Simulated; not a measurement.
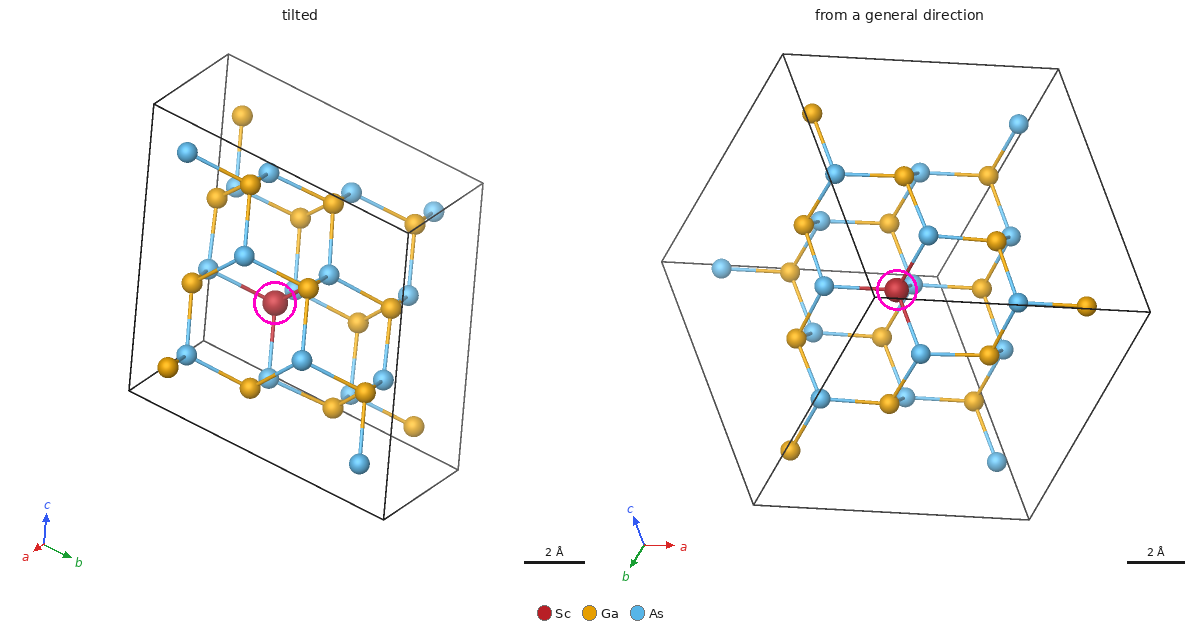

Shown here is a ball-and-stick view of the crystal, taken slightly off an axis and from a general direction. One supercell is framed, with atoms on its boundary repeated. The host is GaAs, in a cell of 32 sites, and the cell is neutral. A ring marks the defect's site.

### What defect is present?

Scandium on a gallium site (a substitutional impurity). It is bonded to four As in a tetrahedral arrangement at about 2.6 Å.

The atoms were relaxed in the host's cell with DFT PBEsol, scalar-relativistic, plane waves, PAW.

The PBEsol relaxation behind this (32 atoms in its input) took 43 s (wall time) on 8 threads of Arm Neoverse V1, with a peak memory of 2.3 GiB. The machine was shared, and the program was a development build.
